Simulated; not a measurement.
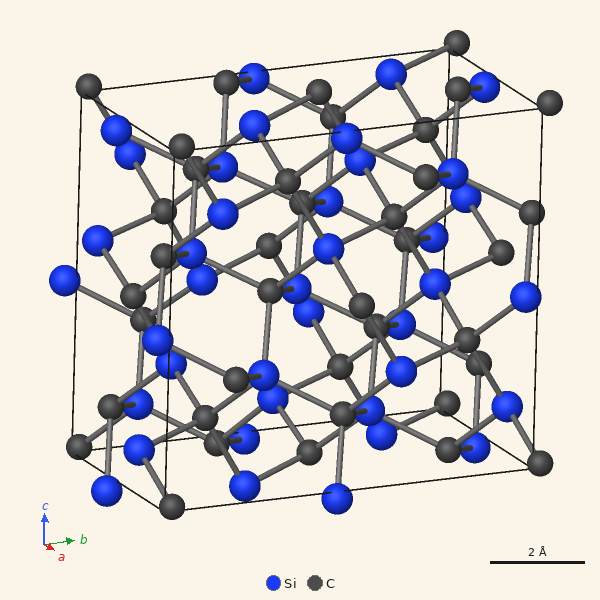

Shown here is a ball-and-stick view of the crystal, taken slightly off an axis. The box is the supercell; atoms on or close to its faces, edges and corners are drawn wherever they repeat. The host is SiC, in a cell of 48 sites, and the cell is neutral.

Question: What kind of defect was put in?

Answer: A carbon vacancy. Around the empty site lie four Si at about 1.9 Å.

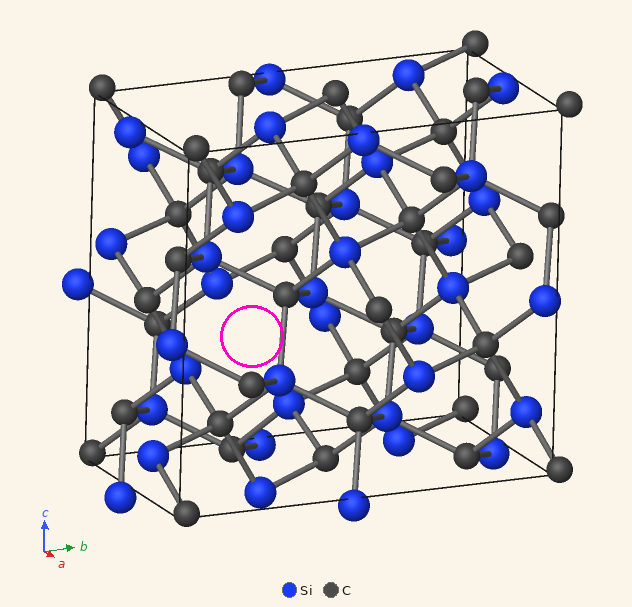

The same cell with a ring at the defect's site.

The atoms were relaxed in the host's cell with the program, DFT PBE, scalar-relativistic, plane waves, PAW.

The PBE relaxation behind this (47 atoms in its input) took 8.5 s (wall time) on 4 threads of AMD EPYC 9R45 (Zen 5), with a peak memory of 1.7 GiB. The machine was shared, so the time is rough. The program was a development build.
